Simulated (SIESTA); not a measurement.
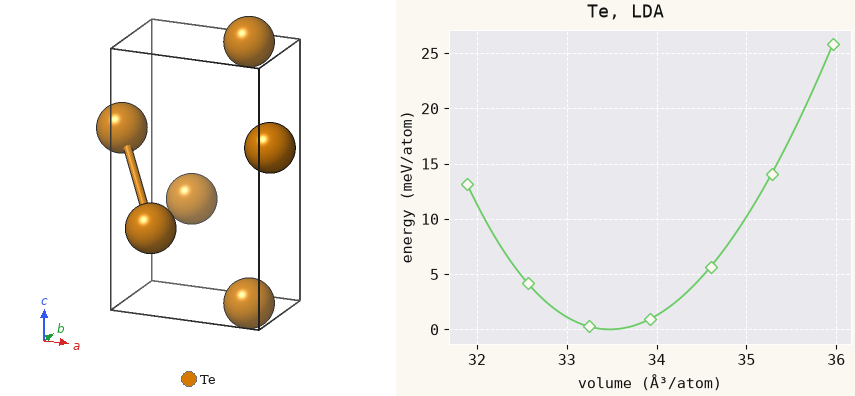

The figure shows the energy against volume for Te, space group P3_121 (No. 152). The conventional cell is drawn beside the plot.

Cell as given: a = 4.454 Å, b = 4.454 Å, c = 5.924 Å, α = 90.00°, β = 90.00°, γ = 120.00°; 3 atoms.

Method: DFT in numerical atomic orbitals with pseudopotentials, no spin polarisation; energies at scaled volumes of the given cell, shape and fractions fixed, counted from the fit's minimum, third-order Birch-Murnaghan fit (SIESTA 5.4.2). Level: LDA.

k mesh 7×7×5; occupations Fermi–Dirac; smearing width 0.05 eV; potentials PseudoDojo 0.4 standard, converted to PSML, two zetas on semicore shells; program settings basis DZP, mesh cutoff 500 Ry.

This calculation gives: equilibrium volume 33.48 Å³/atom and bulk modulus 51.2 GPa.

Now the level changes from LDA to PBEsol. How do these quantities change?

The equilibrium volume rises from 33.48 to 34.15 Å³/atom (+2.0 %) and the bulk modulus falls from 51.2 to 48.3 GPa (−5.7 %).

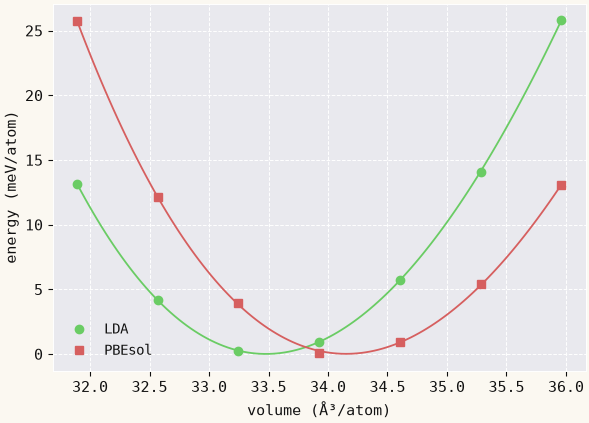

The two results together.

For both, limits of the calculation: mulliken charges mean little with such far-reaching orbitals; the atomic fractions, and in a volume scan the shape, are frozen while scaling, which makes layered, chain and framework solids too stiff.

V0 and the bulk modulus come from third-order Birch–Murnaghan fits.

Wall time of the runs with 3 atoms in the input: LDA single point (7 runs), 15 to 16 s each; PBEsol single point (7 runs), 20 to 23 s each; LDA equation of state, 1.8 min; PBEsol equation of state, 2.5 min. They ran on one thread of Arm Neoverse V2 or Intel Xeon 6975P-C (Granite Rapids). Each time covers all that its run computed. The hosts were shared with other jobs, which can slow a run.
